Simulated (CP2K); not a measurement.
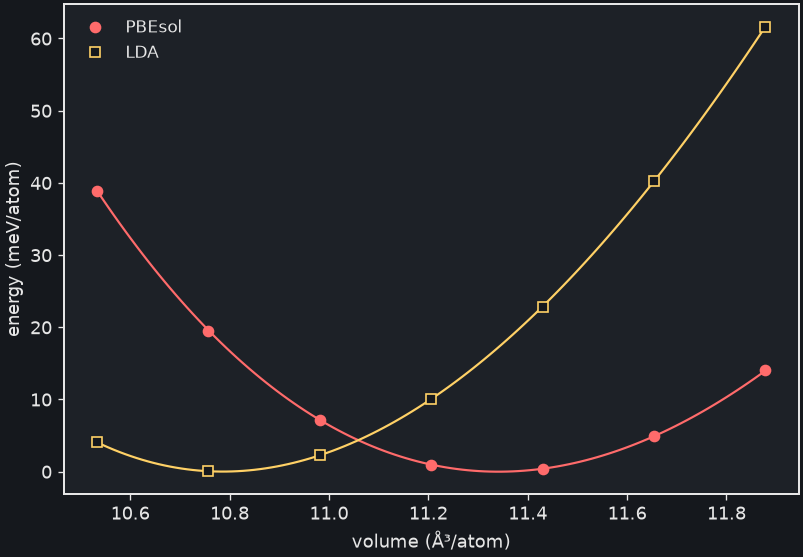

The picture above shows the energy against volume, with one curve for each functional, for AlCo (space group Pm-3m).

How it was computed, with CP2K 2026.2: DFT in Gaussian orbitals with a plane-wave density, collinear spins; energies at scaled volumes of the given cell, shape and fractions fixed, counted from the fit's minimum, third-order Birch-Murnaghan fit. All runs: collinear spin.

```tsv
setting	value
k mesh	9×9×9
occupations	Fermi–Dirac
smearing width	0.05 eV
density cutoff	11560 eV
```

Settings that differ: PBEsol: potentials GTH-PBE-with-UZH-TZVP-basis; LDA: potentials GTH-PADE-with-UZH-TZVP-basis.

Tabulate the plotted points.

PBEsol:
```
volume (Å³/atom)  energy (meV/atom)
           10.53              38.84
           10.76              19.54
           10.98               7.15
           11.21               0.97
           11.43               0.41
           11.65               4.92
           11.88              14.01
```

LDA:
```
volume (Å³/atom)  energy (meV/atom)
           10.53               4.04
           10.76               0.04
           10.98               2.26
           11.21              10.07
           11.43              22.87
           11.65              40.22
           11.88              61.64
```

Wall time of the runs with 2 atoms in the input: LDA equation of state, 6.3 min; PBEsol equation of state, 8.2 min. They ran on one thread of Intel Xeon 6975P-C (Granite Rapids). This isn't a like-for-like benchmark. The hosts were shared with other jobs.
